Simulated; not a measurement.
A periodic structure is given below.

```yaml
crystal:
  lattice:
    - [-4.89659, 0.00000, 0.02199]
    - [-0.04126, 0.00000, -8.80487]
    - [0.00000, -8.13217, 0.00000]
  atoms:
    - { symbol: Si, position: [0.59720, 0.83624, 0.56279] }
    - { symbol: Si, position: [0.40297, 0.83641, 0.93721] }
    - { symbol: O, position: [0.80199, 0.50022, 0.99990] }
    - { symbol: O, position: [0.84893, 0.71947, 0.55206] }
    - { symbol: O, position: [0.50013, 0.84609, 0.75001] }
    - { symbol: Si, position: [0.90297, 0.33641, 0.93721] }
    - { symbol: Si, position: [0.90297, 0.66393, 0.06279] }
    - { symbol: O, position: [0.34893, 0.78047, 0.44802] }
    - { symbol: O, position: [0.69818, 0.99996, 0.49990] }
    - { symbol: O, position: [0.65124, 0.78070, 0.05206] }
    - { symbol: O, position: [0.84893, 0.28047, 0.44802] }
    - { symbol: O, position: [0.15125, 0.71970, 0.94802] }
    - { symbol: Si, position: [0.09720, 0.33624, 0.56279] }
    - { symbol: O, position: [0.65125, 0.21970, 0.94802] }
    - { symbol: O, position: [0.30199, 0.00022, 0.99990] }
    - { symbol: O, position: [0.34893, 0.21947, 0.55206] }
    - { symbol: O, position: [0.00013, 0.34609, 0.75001] }
    - { symbol: Si, position: [0.09720, 0.66376, 0.43721] }
    - { symbol: O, position: [0.00004, 0.65408, 0.25001] }
    - { symbol: Si, position: [0.40297, 0.16393, 0.06279] }
    - { symbol: Si, position: [0.59720, 0.16376, 0.43721] }
    - { symbol: O, position: [0.19818, 0.49996, 0.49990] }
    - { symbol: O, position: [0.15124, 0.28070, 0.05206] }
    - { symbol: O, position: [0.50004, 0.15408, 0.25001] }
```

What crystal do these data define?

The formula is SiO2. Within 0.01 Å the space group is C222_1 (No. 20), base-centred orthorhombic. Atoms per cell: 24 (8 Si, 16 O). Around each Si lie four O in a tetrahedral arrangement at 1.60 to 1.61 Å. The coordination shell of O holds two Si at 1.60 to 1.61 Å. The bonds build a three-dimensional framework.

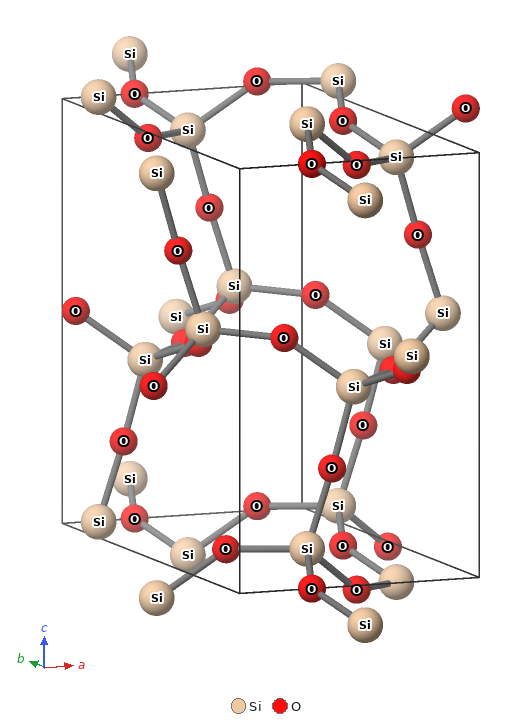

The image is a ball-and-stick drawing of a crystal, viewed slightly off an axis. The box is the drawn cell (a repeat of the simulation cell); atoms on or close to its faces, edges and corners are drawn wherever they repeat. Periodic images bonded to atoms of the box are shown as well.

The model was built from a structure listed in the Materials Project. What is shown is the relaxed result from DFT LDA, scalar-relativistic, plane waves, PAW.

Cost: a run of the LDA cell relaxation behind this (12 atoms in its input) needed 13 min on 2 threads of AMD EPYC 7R43 (Zen 3), with a peak memory of 0.85 GiB. The command was `dft run input.yaml --threads 2 --pin off --max-ram 5120MiB --backend cpu --events-out ev --progress --plain --runs-dir out`. The host was shared, and the program was a development build.
